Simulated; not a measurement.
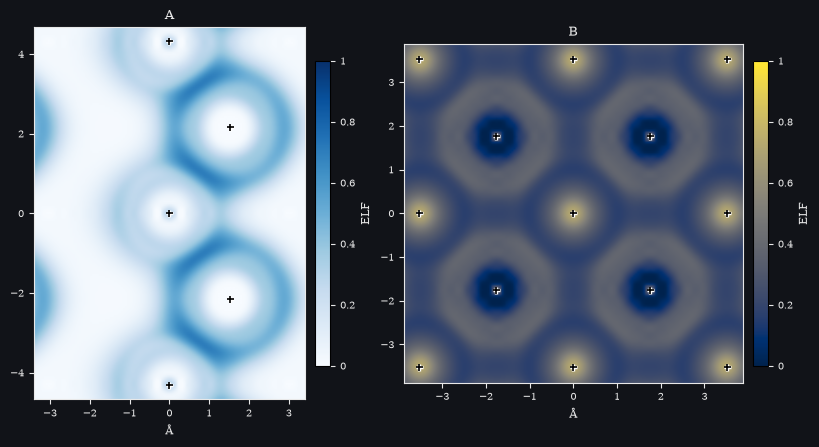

The ELF of 2 systems, each on a plane through atoms (crosses mark nuclei in the plane).

These are results of DFT PBEsol, scalar-relativistic, plane waves, PAW, not measurements.

System 1: Ni₃Ge, the (100) plane of the conventional cell. Space group Pm-3m; a cell that goes back to a database of computed crystals (as listed there, or changed since), not necessarily the ambient phase; computed without spin polarisation.

```xyz
4
Lattice="3.5249 0.0000 0.0000 0.0000 3.5249 0.0000 0.0000 0.0000 3.5249" Properties=species:S:1:pos:R:3 pbc="T T T"
Ni    1.7625    0.0000    1.7625
Ni    0.0000    1.7625    1.7625
Ni    1.7625    1.7625    0.0000
Ge    0.0000    0.0000    0.0000
```

System 2: GaSb, the (011) plane of the conventional cell. Space group F-43m.

```yaml
crystal:
  lattice:
    - [6.11123, 0.00000, 0.00000]
    - [0.00000, 6.11123, 0.00000]
    - [0.00000, 0.00000, 6.11123]
  atoms:
    - { symbol: Ga, position: [0.00000, 0.00000, 0.00000] }
    - { symbol: Ga, position: [0.50000, 0.50000, 0.00000] }
    - { symbol: Ga, position: [0.50000, 0.00000, 0.50000] }
    - { symbol: Ga, position: [0.00000, 0.50000, 0.50000] }
    - { symbol: Sb, position: [0.75000, 0.25000, 0.25000] }
    - { symbol: Sb, position: [0.25000, 0.75000, 0.25000] }
    - { symbol: Sb, position: [0.25000, 0.25000, 0.75000] }
    - { symbol: Sb, position: [0.75000, 0.75000, 0.75000] }
```

Match each panel to its system.

Answer. Panel A is system 2, GaSb: the plane holds Ga and Sb. Ga–Sb (2.65 Å): the ELF peaks at about 0.70 between the atoms. Panel B is system 1, Ni₃Ge: the plane holds Ni and Ge. Ni–Ge (2.49 Å): the ELF is about 0.35 at the midpoint.

Wall-clock times: PBEsol single point (8 atoms), 32 s on 2 threads of Intel Xeon 6975P-C (Granite Rapids); PBEsol cell relaxation (4 atoms), 59 s on one thread of Arm Neoverse N1. Launch command of the longer: `dft run input.yaml --threads 1 --pin off --max-ram 2560MiB --backend cpu --events-out ev --progress --plain --runs-dir out`. This isn't a like-for-like benchmark. The hosts were shared, so the times are rough. The program was a development build.
